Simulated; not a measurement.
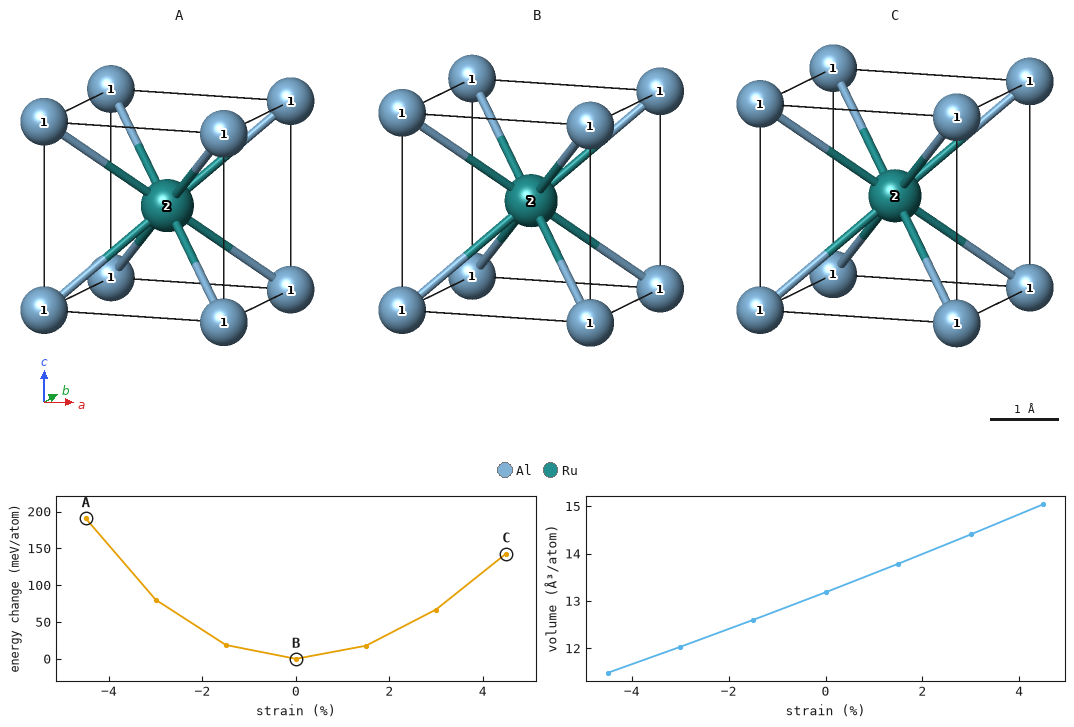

Members of a series of calculations on a crystal of AlRu (set up in Pm-3m), marked on the first curve. Style: ball-and-stick. Shown: the cell of the calculation, slightly off an axis.

Theory: DFT PBEsol, scalar-relativistic, plane waves, PAW. Set-up: plane-wave cutoff 420 eV; k-point mesh 18 × 18 × 18; occupations gaussian; smearing width 0.1 eV; no spin polarisation.

Q: Describe the series.

A: Equal strain along all axes, cell held, atoms relaxed. A (strain −4.5 %): energy change 191 meV/atom, volume 11.48 Å³ per atom. B (strain 0.0 %): energy change 0.0 meV/atom, volume 13.18 Å³ per atom. C (strain 4.5 %): energy change 143 meV/atom, volume 15.04 Å³ per atom. The rest compares A with C. Cell: a = b = c 2.842 → 3.110 Å (+9.4 %). Volume +31.0 %. Some distances before and after: Al–Ru 2.462 → 2.694 Å.

Timing: 7 of the runs behind this (PBEsol single point; inputs of 2 atoms) took 2.1 to 3.8 s of wall time each (median 2.4 s), on one thread of Arm Neoverse V1 or Intel Xeon 6975P-C (Granite Rapids). The hosts were shared with other jobs. The program was a development build.
